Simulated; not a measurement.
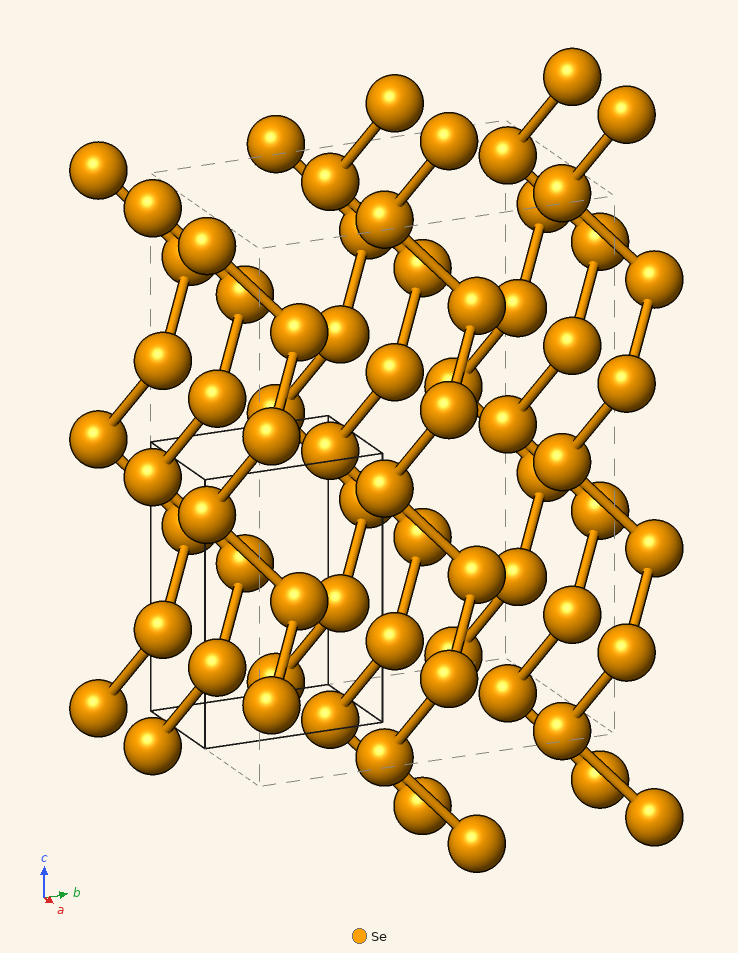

This ball-and-stick model is shown slightly off an axis. One conventional unit cell is drawn solid; the view covers 2×2×2 cells. Bonds that leave the box are completed with the atoms at their other ends. Cell: a = 4.410 Å, b = 4.410 Å, c = 4.954 Å, α = 90.00°, β = 90.00°, γ = 120.00°.

The element is selenium. The lattice is primitive hexagonal and the space group P3_121 (No. 152). The cell holds three atoms. Each Se atom is coordinated by two Se in a bent arrangement at about 2.4 Å. The bonds build Se chains along [001].

Source of the structure: a structure as deposited in the Crystallography Open Database. The cell was then strained or its atoms displaced on purpose. A calculation with the program used it as input.

Run time: the run behind this (3 atoms in its input) took 5.4 s on one thread of Arm Neoverse V2, with a peak memory of 0.33 GiB. The host was shared with other jobs. The program was a development build.
